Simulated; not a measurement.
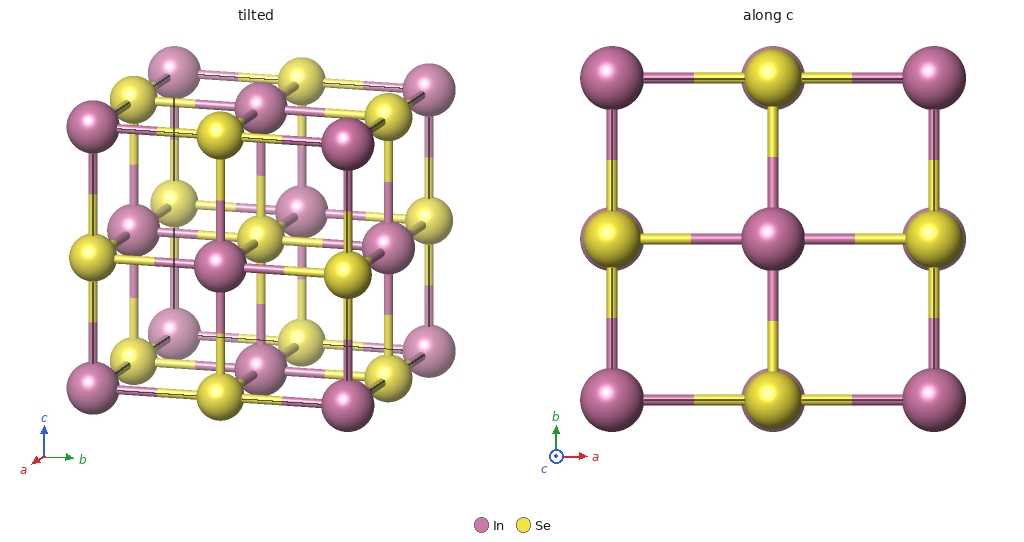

Drawn in the ball-and-stick manner and seen slightly off an axis and along the c axis. The edges of the conventional unit cell are marked.

Bond cut-offs: In–Se up to 3.41 Å (cut-off distances).

Q: What is the formula unit?

A: InSe. The cell holds 4 In, 4 Se, counting shared atoms by their share.

Q: State the lattice type.

A: Face-centred cubic.

Q: To which atoms is each Se bonded?

A: Each Se has six In in an octahedral arrangement.

Q: How far does the bonding extend?

A: The bonds build a three-dimensional framework.

The initial geometry was a structure as deposited in the Crystallography Open Database, with elements exchanged, so it need not be a known form of the compound. This is the structure after a relaxation with the program, DFT PBE, scalar-relativistic, plane waves, PAW.

The PBE cell relaxation behind this (2 atoms in its input) took 13 s of wall time on one thread (processor not recorded). The program was a development build.
